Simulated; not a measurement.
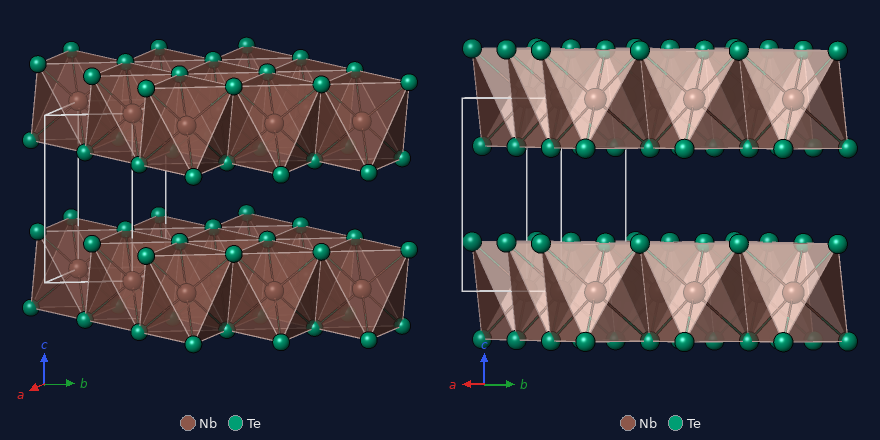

Polyhedra are drawn about Nb (bonds: Nb–Te below 3.2 Å); other atoms are plain spheres. Two views of the same piece.

NbTe2 (space group P-3m1, No. 164). Coordinates: coordinates from a relaxation with DFT r2SCAN, scalar-relativistic, plane waves, PAW.

What figure surrounds each Nb atom, and what does it share with the other drawn polyhedra?

Nb: NbTe6 octahedron, sharing edges with six neighbours.

How do these polyhedra hang together as a whole?

They form layers of edge-sharing octahedra parallel to (001).

How far apart are the centres of linked polyhedra?

Centre to centre across a shared edge: 3.71 Å.

Time and hardware: the r2SCAN cell relaxation behind this (3 atoms in its input) took 18 min of wall time on one thread of Arm Neoverse V1. The host was shared, and the program was a development build.
